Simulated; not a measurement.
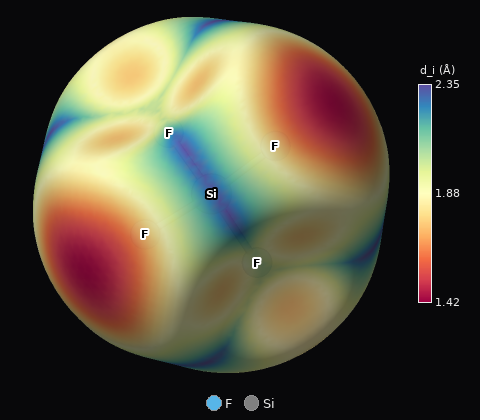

Hirshfeld surface computed for the SiF4 molecule in SiF₄ (I-43m), coloured by d_i.

The surface is where the fragment's share of the procrystal density (the sum of the densities of spherically averaged neutral Hartree-Fock atoms) equals one half. d_i and d_e are the distances from the surface to the nearest nucleus inside and outside. Van der Waals radii (Alvarez): Si 2.19 Å, F 1.46 Å.

Source of the atomic positions: coordinates from a relaxation with DFT PBE, scalar-relativistic, plane waves, PAW.

```yaml
crystal:
  lattice:
    - [5.78842, 0.00000, 0.00000]
    - [0.00000, 5.78842, 0.00000]
    - [0.00000, 0.00000, 5.78842]
  atoms:
    - { symbol: Si, position: [0.00000, 0.00000, 0.00000] }
    - { symbol: F, position: [0.34270, 0.65730, 0.34270] }
    - { symbol: F, position: [0.15730, 0.15730, 0.15730] }
    - { symbol: F, position: [0.34270, 0.34270, 0.65730] }
    - { symbol: F, position: [0.65730, 0.34270, 0.34270] }
    - { symbol: Si, position: [0.50000, 0.50000, 0.50000] }
    - { symbol: F, position: [0.84270, 0.15730, 0.84270] }
    - { symbol: F, position: [0.65730, 0.65730, 0.65730] }
    - { symbol: F, position: [0.84270, 0.84270, 0.15730] }
    - { symbol: F, position: [0.15730, 0.84270, 0.84270] }
```

Which contact with the surroundings is the closest relative to the atoms' sizes?

Si···F at 3.44 Å, 94 % of the sum of the van der Waals radii.

How is the surface shared among contacts (both directions of a pair summed)?

F···F 99 %, F···Si 0.6 %.

Give the size and shape of the surface.

It encloses about 91 Å³, has an area of about 105 Å² and a globularity of 0.93 (1 for a sphere).

A run of the PBE cell relaxation behind this (5 atoms in its input) took 7.2 s on one thread of Arm Neoverse V1, with a peak memory of 0.31 GiB. Command: `dft run input.yaml --threads 1 --pin off --max-ram 2560MiB --backend cpu --events-out ev --progress --plain --runs-dir out`. The host was shared, and the program was a development build.
